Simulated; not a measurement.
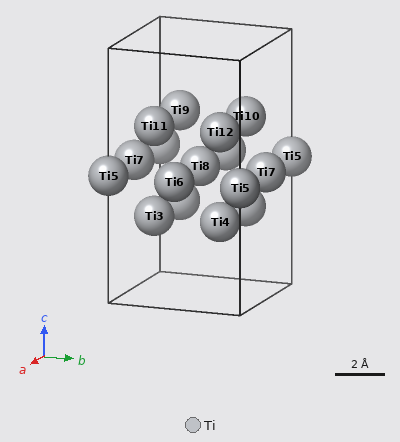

Fig. 1: The structure (spheres-only view of the cell of the calculation, with the vacuum cut short, seen slightly off an axis; atoms are numbered from 1 in the order of the input).

**Ti: a failed or faulty run and its cure**

System: Ti (slab, 12 atoms in the cell).
Method of run A: DFT, PBE, plane waves, PAW, PAW set soft_1, Ueff = 20 eV on Ti d, no spin polarisation.

The structure derives from an entry of the Crystallography Open Database. Some settings of this run were made unusual or wrong on purpose. Text and figures count atoms from 1; the logs count them from 0 in places.

The input, run A:
```yaml
crystal:
  lattice:
    - [5.8150893848, 0.0, 0.0]
    - [0.0, 5.8150893848, 0.0]
    - [0.0, 0.0, 19.3059824399]
  atoms:
    - { symbol: Ti, position: [0.25, 0.25, 0.2071896632] }
    - { symbol: Ti, position: [0.25, 0.75, 0.2071896632] }
    - { symbol: Ti, position: [0.75, 0.25, 0.2071896632] }
    - { symbol: Ti, position: [0.75, 0.75, 0.2071896632] }
    - { symbol: Ti, position: [0.0, 0.0, 0.3057583539] }
    - { symbol: Ti, position: [0.0, 0.5, 0.3057583539] }
    - { symbol: Ti, position: [0.5, 0.0, 0.3057583539] }
    - { symbol: Ti, position: [0.5, 0.5, 0.3057583539] }
    - { symbol: Ti, position: [0.25, 0.25, 0.4043297182] }
    - { symbol: Ti, position: [0.25, 0.75, 0.4043297182] }
    - { symbol: Ti, position: [0.75, 0.25, 0.4043297182] }
    - { symbol: Ti, position: [0.75, 0.75, 0.4043297182] }
basis:
  ecutwfc: 420
kpoints:
  mp_grid: { grid: [5, 5, 1] }
hamiltonian:
  xc: pbe
  pseudopotentials: { kind: paw, paw: { folder: soft_1 } }
  hubbard: { sites: [{ species: Ti, l: d, u_eff: 20.0 }] }
scf:
  occupations: { method: gaussian, width: 0.1 }
  max_iter: 100
output:
  forces: true
  eigenvalues: true
efield:
  axis: 3
  dipole_correction: true
  ramp_width: 0.04
```

Launched with:
```bash
dft run input.yaml --threads 4 --pin off --max-ram 12288MiB --backend cpu --events-out ev --progress --plain --runs-dir out
```

Hardware: 4 threads of Intel Xeon @ 2.50GHz (Skylake/Cascade Lake), 64 GiB of memory available, shared host.

Output, shortened to warnings, some set-up lines, iterations and results (run A):
```
Basis set: ecut = 420 eV, 12829 PW (Γ), exchange–correlation on 80×80×270 points (8 copies of the dense FFT grid, shifted against one another)
Symmetry: 32 space group operations
k-points: 6 of 25
Initial density: superposition of atomic densities (neutral atoms: chi_scale 0, normalization atom)
[...]
SCF iter   1: F=—  HF=-29779.693485 eV  |F-HF|=—  |Δ(HF+E_count)|=         —  Δρ=8.60e-2  dr2=9.73e1  ethr=3.10e-3  p=-0.000 e·Å  D=-1.51e-7 V/Å  ΔV_dip=0.00 eV  …
SCF iter   2: F=—  HF=-29768.497623 eV  |F-HF|=—  |Δ(HF+E_count)|=    1.12e1  Δρ=6.07e-2  dr2=9.25e1  ethr=3.10e-3  p=-0.000 e·Å  D=-3.02e-5 V/Å  ΔV_dip=0.00 eV  …
SCF iter   3: F=—  HF=-29772.526701 eV  |F-HF|=—  |Δ(HF+E_count)|=    4.03e0  Δρ=4.30e-2  dr2=3.29e1  ethr=3.10e-3  p=-0.000 e·Å  D=-7.31e-5 V/Å  ΔV_dip=0.00 eV  …
SCF iter   4: F=—  HF=-29807.199965 eV  |F-HF|=—  |Δ(HF+E_count)|=    3.47e1  Δρ=7.19e-2  dr2=2.86e1  ethr=3.10e-3  p=0.000 e·Å  D=7.84e-5 V/Å  ΔV_dip=-0.00 eV  …
SCF iter   5: F=—  HF=-29829.987583 eV  |F-HF|=—  |Δ(HF+E_count)|=    2.28e1  Δρ=4.05e-2  dr2=7.71e0  ethr=3.10e-3  p=0.000 e·Å  D=3.13e-5 V/Å  ΔV_dip=-0.00 eV  …
[... 7 lines ...]
SCF iter  13: F=—  HF=-29874.009553 eV  |F-HF|=—  |Δ(HF+E_count)|=   3.96e-3  Δρ=2.23e-4  dr2=4.68e-4  ethr=4.48e-6  p=0.000 e·Å  D=8.78e-6 V/Å  ΔV_dip=-0.00 eV  …
SCF iter  14: F=—  HF=-29874.009743 eV  |F-HF|=—  |Δ(HF+E_count)|=   1.90e-4  Δρ=2.38e-5  dr2=8.53e-6  ethr=3.25e-7  p=0.000 e·Å  D=4.58e-6 V/Å  ΔV_dip=-0.00 eV  …
SCF iter  15: F=—  HF=-29874.009566 eV  |F-HF|=—  |Δ(HF+E_count)|=   1.76e-4  Δρ=2.36e-6  dr2=5.50e-8  ethr=6.94e-11  p=0.000 e·Å  D=2.48e-6 V/Å  ΔV_dip=-0.00 eV  …
SCF iter  16: F=-29874.009567 eV  HF=-29874.009567 eV  |F-HF|=9.09e-10  |Δ(HF+E_count)|=   4.47e-8  Δρ=6.64e-7  dr2=2.78e-9  ethr=3.82e-11  p=0.000 e·Å  D=1.45e-6 V/Å  …
SCF 1 converged in 16 iterations: F = -29874.009567 eV  dr2 = 2.78e-9
SCF converged after 16 iterations
Free energy (F): -29874.009567 eV
Harris-Foulkes:  -29874.009567 eV  (|F-HF|=9.09e-10)
Internal energy: -29873.985141 eV  (E = F + TS)
E sigma→0 (E₀):  -29873.997354 eV
Entropy (-TS):   -0.024426 eV (-2.035 meV/atom)
Fermi energy:    3.678706 eV
Dipole field:    D = -0.000006 V/Å  (p = -0.000021 e·Å, saw-weighted, corrected)
Work function:   Φ+ = 3.2979 eV   Φ− = 3.2978 eV
Levels:          The Fermi level and band energies are counted from a zero that moves with the ramp; work functions are not
--- Per-component energies (eV) ---
  E_band       = -4001.698200
  E_kinetic    = 3427.256988
  E_local      = -100749.065833  (includes V_loc(G=0)·N_el)
  E_nonlocal   = 779.199723
  E_hartree    = 48295.565527
  E_xc         = -1382.931309
  E_vxc        = -1729.415014  (∫ρ·V_xc dr)
  E_hubbard    = 20.171607  (on-site DFT+U / exact-exchange correction)
  E_vhub       = -214.605177  (the Hubbard potential's part of the band-sum identity)
  E_paw        = -12526.956794  (= ΣΔE_a)
  E_vpaw       = -2106.200247  (= ΣTr[D̂ρ^β])
  E_aug_tail   = -0.000966  (compensation charges beyond the density's cutoff)
  E_efield     = 0.000000  (sawtooth field / dipole correction)
  E_vefield    = -0.000000  (∫n·V_field dr)
  E_ewald      = 32262.775916
  E_smearing   = -0.024426  (= −TS)
  E_closure    = 0.000000  (closes the sum)
  Σ components = -29874.009567   (vs F -29874.009567, Δ=0.00e0)
--- Forces (eV/Å), atoms counted from 1 ---
  atom   1  Ti    -0.00000000     0.00000000    -7.30926285
  atom   2  Ti    -0.00000000     0.00000000    -7.30926285
  atom   3  Ti    -0.00000000     0.00000000    -7.30926285
  atom   4  Ti    -0.00000000     0.00000000    -7.30926285
  atom   5  Ti     0.00000000    -0.00000000     0.00047866
  atom   6  Ti     0.00000000    -0.00000000     0.00047866
  atom   7  Ti     0.00000000    -0.00000000     0.00047866
  atom   8  Ti     0.00000000    -0.00000000     0.00047866
  atom   9  Ti     0.00000000    -0.00000000     7.30878457
  atom  10  Ti     0.00000000    -0.00000000     7.30878457
  atom  11  Ti     0.00000000    -0.00000000     7.30878457
  atom  12  Ti     0.00000000    -0.00000000     7.30878457
  max |Σ_I F_I| component: 1.51e-6 eV/Å
Occupation matrices written to [file]
```

> Diagnose this run and give a change of the input that cures it.

A setting was made wrong on purpose: an enormous or negative U (`hamiltonian.hubbard`). Such a U lies far outside the physical range. The run converged all the same; its numbers are those of the faulty input and shouldn't be used.

A run of the same system that converges differs from this input as follows (lines with − go, lines with + come):
```diff
-  hubbard: { sites: [{ species: Ti, l: d, u_eff: 20.0 }] }
-  max_iter: 100
```

Output, shortened to warnings, some set-up lines, iterations and results (run B):
```
Basis set: ecut = 420 eV, 12829 PW (Γ), exchange–correlation on 80×80×270 points (8 copies of the dense FFT grid, shifted against one another)
Symmetry: 32 space group operations
k-points: 6 of 25
Initial density: superposition of atomic densities (neutral atoms: chi_scale 0, normalization atom)
[...]
SCF iter   1: F=—  HF=-30006.683359 eV  |F-HF|=—  |Δ(HF+E_count)|=         —  Δρ=6.43e-2  dr2=1.73e2  ethr=3.10e-3  p=-0.000 e·Å  D=-1.51e-7 V/Å  ΔV_dip=0.00 eV  …
SCF iter   2: F=—  HF=-30078.269808 eV  |F-HF|=—  |Δ(HF+E_count)|=    7.16e1  Δρ=1.12e-1  dr2=2.13e3  ethr=3.10e-3  p=0.009 e·Å  D=2.52e-3 V/Å  ΔV_dip=-0.05 eV  …
SCF iter   3: F=—  HF=-29991.772303 eV  |F-HF|=—  |Δ(HF+E_count)|=    8.65e1  Δρ=2.21e-2  dr2=2.11e1  ethr=3.10e-3  p=0.001 e·Å  D=3.92e-4 V/Å  ΔV_dip=-0.01 eV  …
SCF iter   4: F=—  HF=-29989.904695 eV  |F-HF|=—  |Δ(HF+E_count)|=    1.87e0  Δρ=1.14e-2  dr2=6.90e0  ethr=3.10e-3  p=-0.030 e·Å  D=-8.18e-3 V/Å  ΔV_dip=0.16 eV  …
SCF iter   5: F=—  HF=-29989.450943 eV  |F-HF|=—  |Δ(HF+E_count)|=   4.54e-1  Δρ=6.90e-3  dr2=2.50e0  ethr=3.10e-3  p=-0.028 e·Å  D=-7.86e-3 V/Å  ΔV_dip=0.15 eV  …
[... 7 lines ...]
SCF iter  13: F=—  HF=-29988.515061 eV  |F-HF|=—  |Δ(HF+E_count)|=   3.38e-4  Δρ=4.06e-5  dr2=1.24e-5  ethr=5.23e-8  p=-0.000 e·Å  D=-1.25e-5 V/Å  ΔV_dip=0.00 eV  …
SCF iter  14: F=—  HF=-29988.515068 eV  |F-HF|=—  |Δ(HF+E_count)|=   7.95e-6  Δρ=1.36e-5  dr2=3.14e-6  ethr=8.64e-9  p=-0.000 e·Å  D=-4.38e-6 V/Å  ΔV_dip=0.00 eV  …
SCF iter  15: F=—  HF=-29988.515069 eV  |F-HF|=—  |Δ(HF+E_count)|=   4.51e-7  Δρ=5.82e-6  dr2=2.39e-7  ethr=2.18e-9  p=-0.000 e·Å  D=-7.85e-7 V/Å  ΔV_dip=0.00 eV  …
SCF iter  16: F=-29988.515069 eV  HF=-29988.515069 eV  |F-HF|=2.56e-8  |Δ(HF+E_count)|=   1.87e-7  Δρ=1.98e-6  dr2=4.81e-8  ethr=6.94e-11  p=-0.000 e·Å  D=-8.70e-7 V/Å  …
SCF 1 converged in 16 iterations: F = -29988.515069 eV  dr2 = 4.81e-8
SCF converged after 16 iterations
Free energy (F): -29988.515069 eV
Harris-Foulkes:  -29988.515069 eV  (|F-HF|=2.56e-8)
Internal energy: -29988.366993 eV  (E = F + TS)
E sigma→0 (E₀):  -29988.441031 eV
Entropy (-TS):   -0.148076 eV (-12.340 meV/atom)
Fermi energy:    1.673718 eV
Dipole field:    D = 0.000001 V/Å  (p = 0.000002 e·Å, saw-weighted, corrected)
Work function:   Φ+ = 3.9320 eV   Φ− = 3.9320 eV
Levels:          The Fermi level and band energies are counted from a zero that moves with the ramp; work functions are not
--- Per-component energies (eV) ---
  E_band       = -3548.001512
  E_kinetic    = 3372.369355
  E_local      = -101094.904390  (includes V_loc(G=0)·N_el)
  E_nonlocal   = 731.880106
  E_hartree    = 48634.917268
  E_xc         = -1385.852744
  E_vxc        = -1734.449303  (∫ρ·V_xc dr)
  E_paw        = -12509.551568  (= ΣΔE_a)
  E_vpaw       = -2092.793927  (= ΣTr[D̂ρ^β])
  E_aug_tail   = -0.000937  (compensation charges beyond the density's cutoff)
  E_efield     = 0.000000  (sawtooth field / dipole correction)
  E_vefield    = 0.000000  (∫n·V_field dr)
  E_ewald      = 32262.775916
  E_smearing   = -0.148076  (= −TS)
  E_closure    = -0.000000  (closes the sum)
  Σ components = -29988.515069   (vs F -29988.515069, Δ=0.00e0)
--- Forces (eV/Å), atoms counted from 1 ---
  atom   1  Ti     0.00000000    -0.00000000     0.00502216
  atom   2  Ti     0.00000000    -0.00000000     0.00502216
  atom   3  Ti     0.00000000    -0.00000000     0.00502216
  atom   4  Ti     0.00000000    -0.00000000     0.00502216
  atom   5  Ti     0.00000000     0.00000000     0.00024831
  atom   6  Ti     0.00000000     0.00000000     0.00024831
  atom   7  Ti     0.00000000     0.00000000     0.00024831
  atom   8  Ti     0.00000000     0.00000000     0.00024831
  atom   9  Ti    -0.00000000     0.00000000    -0.00527404
  atom  10  Ti    -0.00000000     0.00000000    -0.00527404
  atom  11  Ti    -0.00000000    -0.00000000    -0.00527404
  atom  12  Ti    -0.00000000     0.00000000    -0.00527404
  max |Σ_I F_I| component: 1.43e-5 eV/Å
```

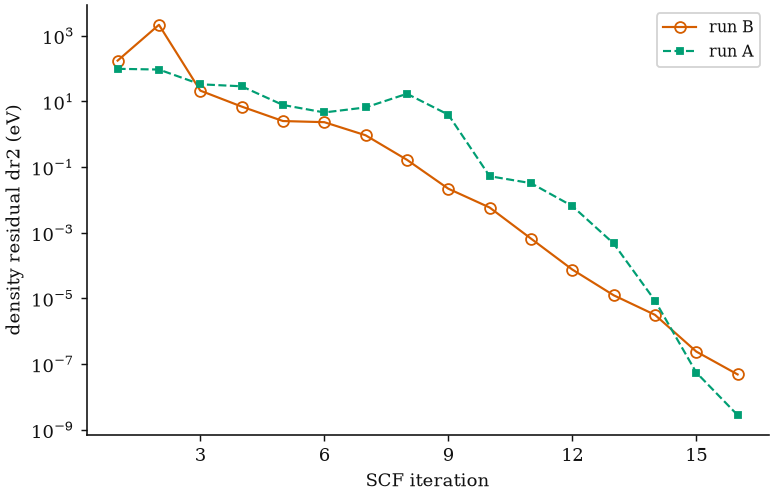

Fig. 2: Convergence of the two runs: density residual dr2 against the SCF iteration. Run B takes 16 iterations in all, and run A takes 16.

The two runs side by side:

| quantity | run A | run B |
| --- | --- | --- |
| outcome | converged | converged |
| free energy per atom (eV) | −2489.5008 | −2499.0429 |
| energy per atom, smearing taken to zero (eV) | −2489.4998 | −2499.0368 |
| gap on the mesh (eV) | 0.00 | 0.00 |
| work function (eV) | – | 3.93 |
| largest force (eV/Å) | 7.309 | 0.005 |
| SCF iterations | 16 | 16 |
| irreducible k-points | 6 | 6 |
| plane waves at Γ | 12829 | 12829 |
| wall time (shared host) | 25 s | 21 s |

The total energies belong to different models, so their difference says nothing on which is more stable or more accurate. The largest force goes from 7.309 to 0.005 eV/Å. The number of SCF iterations is the same.
